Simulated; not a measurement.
**Molecular dynamics, with input and output: CsBe2BO3F2 (part 2 of 2)**

The same run, continued: CsBe2BO3F2 (R32, 36 atoms in the cell); DFT PBEsol, scalar-relativistic, plane waves, PAW, no spin polarisation; cutoff 420 eV, 1×1×1 k-mesh, Fermi–Dirac smearing of 0.05 eV. The structure derives from a Materials Project entry. It belongs to a series of runs on one base structure; here: dynamics from the start.

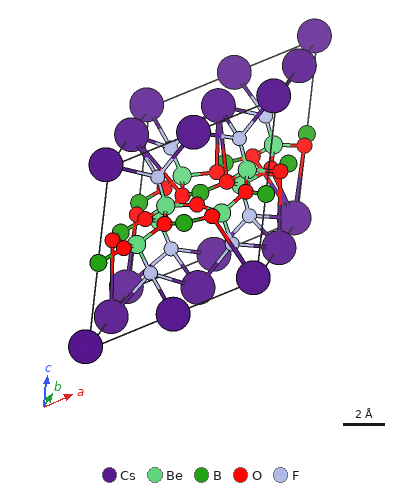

*The geometry at step 78 of the log (ball-and-stick view of the reduced cell, seen slightly off an axis).*

```
automatic band count: iteration 1 solves 111 bands in place of 132: the levels show a gap, and the empty bands left out lie too high to hold charge; the band table lists the bands solved (type scf.n_extra_bands for more)
preconditioner: auto → Resta (q_TF=auto, 2.305 Å⁻¹)  ε∞=3.4  [insulator: Δε(μ)=5.424 eV  Ē_g=14.420 eV  σ=0.050
[...]
Internal energy: -36857.163673 eV  (E = F + TS)
E sigma→0 (E₀):  -36857.163673 eV
Fermi energy:    4.588858 eV
--- Per-component energies (eV) ---
  E_band       = -993.232290
  E_kinetic    = 4696.641283
  E_local      = -14527.116950  (includes V_loc(G=0)·N_el)
  E_nonlocal   = 1380.003390
  E_hartree    = 5642.899411
  E_xc         = -2476.634073
  E_vxc        = -2753.098001  (∫ρ·V_xc dr)
  E_paw        = -24081.307966  (= ΣΔE_a)
  E_vpaw       = -1075.502152  (= ΣTr[D̂ρ^β])
  E_aug_tail   = 0.046744  (compensation charges beyond the density's cutoff)
  E_ewald      = -7493.170243
  E_core_change = 1.474731  (= ΣΔE_core)
  E_smearing   = -0.000000  (= −TS)
  E_closure    = 0.000000  (closes the sum)
  Σ components = -36857.163673   (vs F -36857.163673, Δ=0.00e0)
--- Forces (eV/Å), atoms counted from 1 ---
  atom   1  Cs    -0.02296347     0.14308516    -0.24924467
  atom   2  Be     0.64683057    -1.59376133    -1.29268157
  atom   3  Be    -0.71305640     1.10061990     1.74236216
  atom   4  B      1.88244494     0.12987259    -1.25778397
  atom   5  O     -0.34116506    -0.47625983     0.33317403
  atom   6  O     -1.70891376    -0.73441703     1.49059402
  atom   7  O     -1.51610322     0.62123986     0.37241009
  atom   8  F     -0.31834279     0.67096628     0.84396170
  atom   9  F     -0.14538459    -0.09775746    -0.62303049
  atom  10  Cs    -0.18261332     0.07371581     0.03676416
  atom  11  Be    -0.27265799     0.67831000    -1.02820188
  atom  12  Be     0.56889358    -0.79123563    -1.34891448
  atom  13  B      0.84410921     1.96509702     1.13986428
  atom  14  O     -2.66591949    -1.01127745    -0.61235335
  atom  15  O      1.00918850    -1.28633764    -1.01347693
  atom  16  O      0.25119476    -0.53056381     0.20603506
  atom  17  F     -0.12712538     0.39264468     0.30439881
  atom  18  F     -0.22354908     0.09800967     0.46112726
  atom  19  Cs     0.04525053    -0.14032334    -0.00204447
  atom  20  Be    -0.88625641     1.27047907    -0.41165939
  atom  21  Be    -1.47401030     0.29786551    -0.22013283
  atom  22  B      1.98485269    -0.30200255    -0.37873259
  atom  23  O     -1.32513646     0.24590566    -0.01786561
  atom  24  O     -0.69143493     2.29048225    -1.07183597
  atom  25  O      0.05869081    -1.90982158     0.80424280
  atom  26  F      0.87604640    -0.19569564     0.06768353
  atom  27  F      0.75590915     0.34069814    -0.32371817
  atom  28  Cs     0.16405042    -0.34402053    -0.20569878
  atom  29  Be    -0.03345903    -0.80449321     1.75292638
  atom  30  Be     2.31867369     0.20649175     1.17303397
  atom  31  B      0.89041179     1.66903028    -0.16810006
  atom  32  O      0.34064768     1.03309274     0.31472290
  atom  33  O      0.29338371    -1.74485961     0.58227619
  atom  34  O      0.53164963    -0.98926491    -0.15069435
  atom  35  F     -0.19655834     0.19656361    -1.42875288
  atom  36  F     -0.61759321    -0.47207987     0.17932788
  max |Σ_I F_I| component: 1.72e-5 eV/Å
--- MD trajectory: 130 steps, t = 0.0 → 130.0 fs ---
  final state: T = 445.9 K   F+E_penalty+E_count = -36857.16367349 eV   E_kin = 2.074978 eV
```

**Trajectory as extended XYZ (Å, eV, eV/Å), 6 of the 131 frames kept, from step=0 to step=130**
```
36
Lattice="-4.5274 -2.6139 7.4456 4.5274 -2.6139 7.4456 0.0000 5.2277 7.4456" Properties=species:S:1:pos:R:3:forces:R:3 step=0 time_fs=0.0 energy=-36859.80276 temperature=680.6
Cs    0.0000    0.0000    0.0000    0.0000   0.0000   0.0000
Be    0.0000    0.0000   18.0495    0.0000   0.0000  -0.1617
Be    0.0000    0.0000    4.2872    0.0000   0.0000   0.1617
B     0.0000    0.0000   11.1683    0.0000   0.0000   0.0000
O    -1.3974    0.0000   11.1683    0.5122   0.0000   0.0000
O     0.6987   -1.2102   11.1683   -0.2561   0.4436   0.0000
O     0.6987    1.2102   11.1683   -0.2561  -0.4436   0.0000
F     0.0000    0.0000   16.4760    0.0000   0.0000   0.3722
F     0.0000    0.0000    5.8607    0.0000   0.0000  -0.3722
Cs    0.0000   -2.6139    7.4456    0.0000   0.0000   0.0000
Be    0.0000    2.6139   10.6039    0.0000   0.0000  -0.1617
Be    0.0000   -2.6139   11.7328    0.0000   0.0000   0.1617
B     0.0000    2.6139    3.7228    0.0000   0.0000   0.0000
O     3.1299    0.0000   11.1683    0.5122   0.0000   0.0000
O     0.6987    1.4037    3.7228   -0.2561   0.4436   0.0000
O    -3.8287    1.2102   11.1683   -0.2561  -0.4436   0.0000
F     0.0000    2.6139    9.0304    0.0000   0.0000   0.3721
F     0.0000   -2.6139   13.3063    0.0000   0.0000  -0.3721
Cs   -2.2637    1.3069    7.4456    0.0000   0.0000   0.0000
Be    2.2637   -1.3069   10.6039    0.0000   0.0000  -0.1617
Be   -2.2637    1.3069   11.7328    0.0000   0.0000   0.1617
B     2.2637   -1.3069    3.7228    0.0000   0.0000   0.0000
O     0.8663   -1.3069    3.7228    0.5122   0.0000   0.0000
O     2.9624    2.7106   11.1683   -0.2561   0.4436   0.0000
O    -1.5650   -2.7106   11.1683   -0.2561  -0.4436   0.0000
F     2.2637   -1.3069    9.0304    0.0000   0.0000   0.3721
F    -2.2637    1.3069   13.3063    0.0000   0.0000  -0.3722
Cs    2.2637    1.3069    7.4456    0.0000   0.0000   0.0000
Be   -2.2637   -1.3069   10.6039    0.0000   0.0000  -0.1617
Be    2.2637    1.3069   11.7328    0.0000   0.0000   0.1617
B    -2.2637   -1.3069    3.7228    0.0000   0.0000   0.0000
O     0.8663   -3.9208   11.1683    0.5122   0.0000   0.0000
O    -1.5650    2.7106   11.1683   -0.2561   0.4436   0.0000
O    -1.5650   -0.0967    3.7228   -0.2561  -0.4436   0.0000
F    -2.2637   -1.3069    9.0304    0.0000   0.0000   0.3722
F     2.2637    1.3069   13.3063    0.0000   0.0000  -0.3721
36
Lattice="-4.5274 -2.6139 7.4456 4.5274 -2.6139 7.4456 0.0000 5.2277 7.4456" Properties=species:S:1:pos:R:3:forces:R:3 step=26 time_fs=26.0 energy=-36858.22301 temperature=598.3
Cs    0.0189   -0.0288    0.0680   -0.1426   0.0680   0.0069
Be    0.0338    0.0173   18.0886   -0.1517  -0.4260  -0.4865
Be    0.0074    0.0063    4.1575   -0.0778  -0.0068   0.3701
B     0.0735   -0.0561   11.1392   -0.2988   1.2684   0.3017
O    -1.3369   -0.0133   11.0520    1.1204  -0.1430   1.0550
O     0.7805   -1.2375   11.2494   -1.4154   0.3710   0.2693
O     0.7414    1.2194   11.1640   -0.5239  -2.2523   0.1164
F     0.0305    0.1376   16.4392    0.1093  -0.3843   0.8865
F     0.0930    0.0458    5.7212   -0.4280   0.0622  -0.1350
Cs    0.0400   -2.5801    7.4013    0.0735   0.0176   0.0117
Be   -0.0170    2.4895   10.6431   -0.7860   0.8914   0.0464
Be    0.0400   -2.6727   11.7692    0.3582  -0.3590   0.2886
B    -0.0031    2.5528    3.7658   -0.7669   0.5668  -0.3645
O     3.1397   -0.1154   11.2325    0.0955   0.4160  -0.1613
O     0.7305    1.4356    3.6428    0.6108  -2.6062  -0.0877
O    -3.8346    1.0990   11.2656   -0.2018   1.7899  -0.3637
F    -0.0571    2.4775    9.1259    0.1394   0.2556  -0.4027
F     0.2095   -2.7716   13.3346   -0.5058   0.4010  -0.2465
Cs   -2.2441    1.3096    7.4503   -0.0504   0.0536  -0.0021
Be    2.2549   -1.3973   10.7047    0.5385   0.0004  -1.2980
Be   -2.2777    1.1642   11.8166   -0.1373   1.0372  -1.3824
B     2.2264   -1.2794    3.6354    3.1643  -1.0335   1.2102
O     0.8904   -1.3059    3.7500   -0.8866  -0.3221  -0.9145
O     2.9967    2.7214   11.1099   -1.4031   0.3114   0.0413
O    -1.4801   -2.7343   11.1718   -1.6511   0.2219  -0.7153
F     2.1872   -1.3951    9.1053    0.0131   0.4047   0.0130
F    -2.3028    1.4335   13.2829    0.2118  -0.7486   1.0158
Cs    2.2196    1.4186    7.4223    0.1021  -0.1838   0.1027
Be   -2.1834   -1.2856   10.5435   -0.4002  -0.1577  -0.0174
Be    2.2733    1.2854   11.6954    0.5464  -0.1411   0.1548
B    -2.2723   -1.4127    3.7857   -0.6816  -0.7252  -1.0976
O     0.8787   -3.9924   11.2529   -0.4343   0.1766   0.1061
O    -1.6658    2.5886   11.2005    1.6822   0.1792  -0.0263
O    -1.6219   -0.2521    3.5227    2.0264   1.0995   1.3982
F    -2.2347   -1.1550    8.9959    0.0693  -0.6166   0.1446
F     2.2384    1.1410   13.2341    0.0822   0.5139   0.1622
36
Lattice="-4.5274 -2.6139 7.4456 4.5274 -2.6139 7.4456 0.0000 5.2277 7.4456" Properties=species:S:1:pos:R:3:forces:R:3 step=52 time_fs=52.0 energy=-36857.86788 temperature=567.4
Cs    0.0594   -0.0905    0.1661    0.0271   0.0698  -0.0752
Be   -0.0103   -0.0572   18.0608   -0.2739   0.1244   0.8918
Be    0.1181    0.0237    4.1171    0.1951  -0.8316  -0.6185
B     0.0401   -0.0512   11.1766   -0.2949   1.1654   0.5117
O    -1.3599    0.0311   11.0876    0.2830  -0.4642   0.3279
O     0.7026   -1.2364   11.2552    0.5223  -0.9131  -0.3116
O     0.7084    1.1729   11.3059   -1.0839  -0.5904  -0.8202
F     0.1587    0.1306   16.5864   -0.0148  -0.0793  -0.9934
F     0.1830    0.1719    5.6009    0.0936  -0.4043   0.8744
Cs    0.1285   -2.5441    7.3281   -0.0937  -0.0403   0.0399
Be   -0.0263    2.5795   10.6378    1.1296  -0.2131  -0.1539
Be    0.0606   -2.6672   11.8669    0.0556  -0.4256  -1.0650
B     0.0829    2.5273    3.6761   -2.2085   2.3535   0.2288
O     3.2048   -0.1462   11.1813   -0.0461  -0.2762   0.0010
O     0.7646    1.3761    3.5164    1.0074  -0.2517  -0.2901
O    -3.8874    1.2060   11.2223    1.3389  -1.5305  -0.2046
F    -0.1093    2.5045    9.1317    0.1458  -0.2937  -0.9301
F     0.3259   -2.7683   13.3663   -0.7965   0.3093   0.0779
Cs   -2.2267    1.3133    7.4765   -0.0061   0.0621  -0.0666
Be    2.3499   -1.5182   10.5844    0.1546   1.4303   0.6643
Be   -2.1793    1.3274   11.7170   -1.2518  -0.3613   0.3503
B     2.2821   -1.3744    3.6138    3.4938  -1.6125  -0.4146
O     1.0075   -1.3503    3.4320   -5.0882   0.7743   0.8037
O     2.9024    2.5726   11.0361    0.7174   0.8836   0.5674
O    -1.5283   -2.8242   11.0792    1.3068   1.5275   0.8667
F     2.3282   -1.3748    9.0752   -0.3043  -0.1905  -0.3293
F    -2.3479    1.2679   13.3209    0.5545   0.0759  -0.6694
Cs    2.2118    1.4940    7.4333    0.1055  -0.1807   0.1852
Be   -2.2000   -1.2262   10.5078    0.2198  -1.0142  -0.4837
Be    2.2183    1.1621   11.7659    1.4127   0.3554  -1.1409
B    -2.2371   -1.3800    3.6541    1.2677  -0.0064   1.1635
O     0.9645   -3.9925   11.2928   -1.2178   0.4817  -0.5396
O    -1.5208    2.6766   11.1544   -0.2609  -0.9114   0.4446
O    -1.4066   -0.2663    3.6249   -1.4136   1.1434  -0.5423
F    -2.1666   -1.1779    8.9220    0.1565  -0.2849   0.5315
F     2.2740    1.1961   13.2471    0.1672   0.1192   1.1184
36
Lattice="-4.5274 -2.6139 7.4456 4.5274 -2.6139 7.4456 0.0000 5.2277 7.4456" Properties=species:S:1:pos:R:3:forces:R:3 step=78 time_fs=78.0 energy=-36857.63313 temperature=593.0
Cs    0.0674   -0.1833    0.2170   -0.0405   0.3393  -0.0708
Be    0.1461   -0.0993   18.2441   -1.2918   2.1280  -1.8895
Be    0.2442   -0.0230    4.0466   -1.2169   0.2613  -0.8748
B    -0.0402   -0.0975   11.2775    1.7608   1.3489  -1.1794
O    -1.3863   -0.0673   11.1872   -1.0047  -0.2943  -0.0173
O     0.7135   -1.2309   11.0998    0.0147  -0.7086   0.4162
O     0.6932    1.1321   11.2833    0.0981  -0.1351   0.3606
F     0.2423    0.0500   16.6360   -0.1106  -0.0914  -0.1769
F     0.2768    0.0944    5.5373    0.3226  -0.2668   0.3537
Cs    0.2330   -2.5550    7.2647   -0.0780  -0.0330   0.1265
Be    0.0636    2.4815   10.5525   -0.2667  -0.0656  -0.3142
Be    0.1605   -2.6983   11.7084   -0.6056   0.4538  -0.0192
B    -0.0156    2.5098    3.5260   -0.6220   3.0539   1.2329
O     3.0973   -0.0547   11.1430    2.0707  -0.0441  -0.1097
O     0.7400    1.4392    3.3353    0.4825  -1.8745   0.1722
O    -3.8411    1.1670   11.1642   -0.4761  -2.7783  -0.0294
F    -0.0673    2.4545    8.9208    0.1139  -0.2939   1.1287
F     0.2477   -2.6436   13.2222   -0.3561   0.1853   0.4314
Cs   -2.2335    1.3437    7.4633   -0.1751  -0.1404  -0.0530
Be    2.2948   -1.2952   10.5961   -0.2932  -0.9405  -1.1352
Be   -2.3751    1.2189   11.7180    1.4361  -0.0127   0.2624
B     2.3170   -1.3406    3.5139    3.6884  -2.1248   0.9458
O     1.0141   -1.3579    3.3193   -2.7952   0.5102   0.4137
O     3.0032    2.6061   11.0682   -0.5380   1.1469   0.6455
O    -1.4786   -2.7991   11.1309   -0.3459   0.6633  -0.6553
F     2.3318   -1.3563    8.9593   -0.1827   0.3140   0.6343
F    -2.4322    1.1704   13.2433    0.2054   0.1501   0.2669
Cs    2.2457    1.5279    7.4943    0.2908  -0.3742   0.0717
Be   -2.1383   -1.3534   10.4183   -0.0324   0.1918   0.5713
Be    2.3112    1.2174   11.8042    0.0629   0.6730  -0.0751
B    -2.0849   -1.3509    3.7840   -0.7398   1.0252  -1.1646
O     1.0202   -3.9337   11.2361    1.4541  -0.9527   0.1860
O    -1.4580    2.6207   11.2555   -0.2237   1.2981  -0.1590
O    -1.3974   -0.0883    3.5530   -0.7123  -2.3728   1.0219
F    -2.1284   -1.2690    8.8983    0.4577  -0.2639   0.0712
F     2.4895    1.2428   13.4531   -0.3514   0.0247  -1.3897
36
Lattice="-4.5274 -2.6139 7.4456 4.5274 -2.6139 7.4456 0.0000 5.2277 7.4456" Properties=species:S:1:pos:R:3:forces:R:3 step=104 time_fs=104.0 energy=-36857.36963 temperature=569.8
Cs    0.1025   -0.2739    0.2829    0.1042   0.4944  -0.1873
Be    0.2722   -0.0485   17.9753   -0.8730  -0.1660   1.5364
Be    0.0540    0.0397    3.9725    0.8047  -0.5686   0.8411
B     0.1015   -0.0470   11.1223    1.3536  -0.7372   1.1890
O    -1.2688   -0.1550   11.2508   -1.0318   1.1462  -0.3411
O     0.7328   -1.3188   11.0550    0.2432   1.5142  -0.6366
O     0.8087    1.1662   11.2799   -0.8850  -0.2377  -0.5875
F     0.1624   -0.0635   16.4864   -0.0293   0.3234  -0.4273
F     0.4145   -0.0609    5.5063   -0.3563   0.2145  -0.3076
Cs    0.2856   -2.6125    7.2432   -0.2357   0.1231  -0.0677
Be    0.0081    2.6258   10.4814    0.6887  -1.8305   0.9756
Be    0.0374   -2.7451   11.5882    0.8888   1.3285   1.4199
B    -0.0408    2.5487    3.5940    0.6476   2.4959  -0.7045
O     3.0867    0.0602   11.0755    2.0120  -0.8471   0.1071
O     0.6218    1.3995    3.3134    1.0973  -1.1680   0.3618
O    -3.7181    1.1153   11.1046   -1.1972  -0.7178  -0.4862
F    -0.0404    2.2763    8.9741   -0.2720   0.4672   0.5092
F     0.1732   -2.4422   13.1725   -0.4398  -0.6102  -0.2326
Cs   -2.2445    1.3684    7.4117   -0.1489  -0.4311  -0.2688
Be    2.2551   -1.2899   10.4843   -0.2252  -0.3265   1.0611
Be   -2.1884    1.1333   11.7381   -0.4192   0.1611   0.0795
B     2.2997   -1.3349    3.5936    2.7032  -1.3674   0.8766
O     0.9685   -1.3725    3.3760   -0.5329   0.5820  -0.2649
O     3.1613    2.7419   11.3024   -1.4517   1.4408  -1.2210
O    -1.5082   -2.7648   11.0963   -0.7701  -0.2885  -0.4052
F     2.2011   -1.3438    9.0047    0.3906   0.0736  -0.9864
F    -2.5221    1.0992   13.2368    0.6473   0.1310   0.3714
Cs    2.2584    1.4896    7.5532    0.3303  -0.4804  -0.2078
Be   -2.1032   -1.3939   10.5527   -0.1744   1.0053  -1.3498
Be    2.5001    1.4211   11.8242   -1.0586  -1.2298  -0.2226
B    -2.1029   -1.4024    3.7211   -0.6934   1.8307   0.6369
O     1.0415   -3.9572   11.2147   -0.0440  -1.2568  -0.9347
O    -1.4181    2.6490   11.3240   -0.0175  -0.1615  -0.8508
O    -1.4510   -0.1552    3.5895   -0.5495  -0.6924  -0.2184
F    -1.9003   -1.2738    8.8812   -0.3081  -0.2651   1.2143
F     2.6108    1.2935   13.3787   -0.1979   0.0505  -0.2710
36
Lattice="-4.5274 -2.6139 7.4456 4.5274 -2.6139 7.4456 0.0000 5.2277 7.4456" Properties=species:S:1:pos:R:3:forces:R:3 step=130 time_fs=130.0 energy=-36857.16367 temperature=445.9
Cs    0.1261   -0.3203    0.3488   -0.0230   0.1431  -0.2492
Be    0.0121    0.0347   18.1270    0.6468  -1.5938  -1.2927
Be    0.1916   -0.1578    3.8964   -0.7131   1.1006   1.7424
B     0.0920   -0.0610   11.2037    1.8824   0.1299  -1.2578
O    -1.2601    0.0370   11.1176   -0.3412  -0.4763   0.3332
O     0.8522   -1.1874   10.9655   -1.7089  -0.7344   1.4906
O     0.8578    1.1048   11.3257   -1.5161   0.6212   0.3724
F     0.0407   -0.1153   16.3461   -0.3183   0.6710   0.8440
F     0.3607   -0.1643    5.5010   -0.1454  -0.0978  -0.6230
Cs    0.3642   -2.6765    7.2512   -0.1826   0.0737   0.0368
Be    0.1140    2.3928   10.6963   -0.2727   0.6783  -1.0282
Be   -0.0057   -2.4700   11.7151    0.5689  -0.7912  -1.3489
B     0.1374    2.5829    3.4280    0.8441   1.9651   1.1399
O     3.3394    0.0163   11.0519   -2.6659  -1.0113  -0.6124
O     0.7811    1.3894    3.4181    1.0092  -1.2863  -1.0135
O    -3.6840    1.1854   10.8990    0.2512  -0.5306   0.2060
F     0.0073    2.0893    9.1479   -0.1271   0.3926   0.3044
F     0.1479   -2.4567   13.1836   -0.2235   0.0980   0.4611
Cs   -2.2388    1.3545    7.3712    0.0453  -0.1403  -0.0020
Be    2.4428   -1.4049   10.5172   -0.8863   1.2705  -0.4117
Be   -2.1571    1.2559   11.7014   -1.4740   0.2979  -0.2201
B     2.3643   -1.3082    3.6678    1.9849  -0.3020  -0.3787
O     1.0442   -1.4294    3.3717   -1.3251   0.2459  -0.0179
O     3.0684    2.6740   11.3083   -0.6914   2.2905  -1.0718
O    -1.5330   -2.6390   11.0530    0.0587  -1.9098   0.8042
F     2.2047   -1.3119    8.9554    0.8760  -0.1957   0.0677
F    -2.5658    1.0899   13.2091    0.7559   0.3407  -0.3237
Cs    2.2580    1.4199    7.5782    0.1640  -0.3440  -0.2057
Be   -2.1458   -1.1896   10.3636   -0.0335  -0.8045   1.7529
Be    2.3536    1.2146   11.6571    2.3187   0.2065   1.1730
B    -2.2610   -1.3873    3.6984    0.8904   1.6690  -0.1681
O     0.9000   -3.9958   11.1402    0.3406   1.0331   0.3147
O    -1.4630    2.7392   11.2191    0.2934  -1.7449   0.5823
O    -1.5281   -0.1559    3.6102    0.5316  -0.9893  -0.1507
F    -1.8341   -1.2892    8.9528   -0.1966   0.1966  -1.4288
F     2.6928    1.2737   13.2307   -0.6176  -0.4721   0.1793
```

**Key numbers**

```json
{"quantity": "outcome", "value": "finished"}
{"quantity": "mean temperature over the second half", "value": "550 K"}
{"quantity": "trajectory", "value": "130 steps, 130 fs"}
{"quantity": "ensemble", "value": "nvt_langevin"}
{"quantity": "temperature in the input", "value": "700.0 K"}
{"quantity": "time step", "value": "1 fs"}
{"quantity": "space group of the start (tolerance 0.01 Å)", "value": "R32 (155)"}
{"quantity": "electrons treated", "value": "192"}
{"quantity": "potential energy (free energy of the electrons) (last step)", "value": "−36857.1637 eV"}
{"quantity": "Fermi energy (last step)", "value": "4.589 eV"}
{"quantity": "largest force (length of the vector) (last step)", "value": "2.916 eV/Å"}
{"quantity": "wall time", "value": "7.3 min"}
{"quantity": "peak memory", "value": "0.73 GiB"}
```

**Remarks**

The input asks for low accuracy. The k-point mesh may be coarse for a cell of this size, so the results may not be converged. So short a trajectory is not equilibrated. The logged temperature at the start can lie below the typed one, since it is counted over all degrees of freedom.

Hardware used: one thread of Intel Xeon Platinum 8375C (Ice Lake). The host was shared, and the program was a development build.
